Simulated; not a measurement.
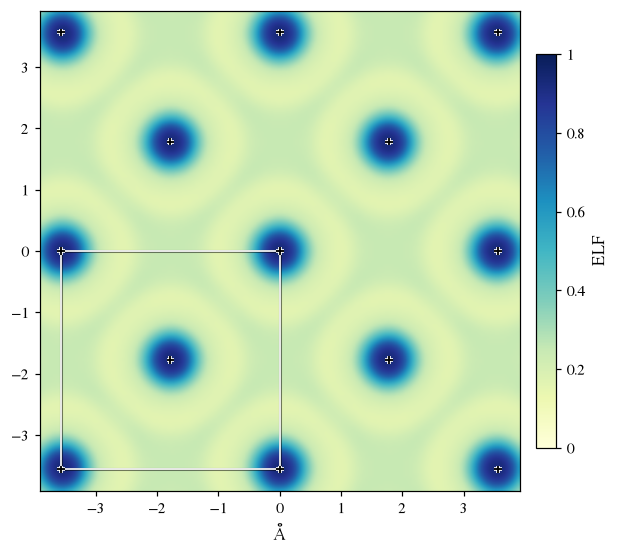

The ELF on a plane through atoms (crosses mark nuclei in the plane).

All numbers below come from DFT PBE+D3(BJ), scalar-relativistic, plane waves, PAW.

Candidates:
A. MoSe2 (slab), a = 3.28 Å, b = 3.28 Å, c = 32.68 Å, α = 90.00°, β = 90.00°, γ = 120.00°. Computed without spin polarisation.
B. Cu, a = 3.56 Å, b = 3.56 Å, c = 3.56 Å, α = 90.00°, β = 90.00°, γ = 90.00°. Space group Fm-3m; computed without spin polarisation.
C. C, a = 2.46 Å, b = 2.46 Å, c = 3.57 Å, α = 90.00°, β = 90.00°, γ = 120.00°. Space group P6/mmm; a cell that goes back to a database of computed crystals (as listed there, or changed since), not necessarily the ambient phase.

Which candidate gave the map?

Answer. Candidate B: Cu on the (010) plane of the conventional cell, which holds Cu. Cu–Cu (2.52 Å): the ELF is about 0.20 at the midpoint (no localised pair shows between them).

Time and hardware: 3 timed runs behind this (PBE+D3(BJ) cell relaxation) took 3.8 to 27 s of wall time each, on 4 to 8 threads of various AMD EPYC and Intel Xeon processors. The hosts were shared, and the program was a development build.
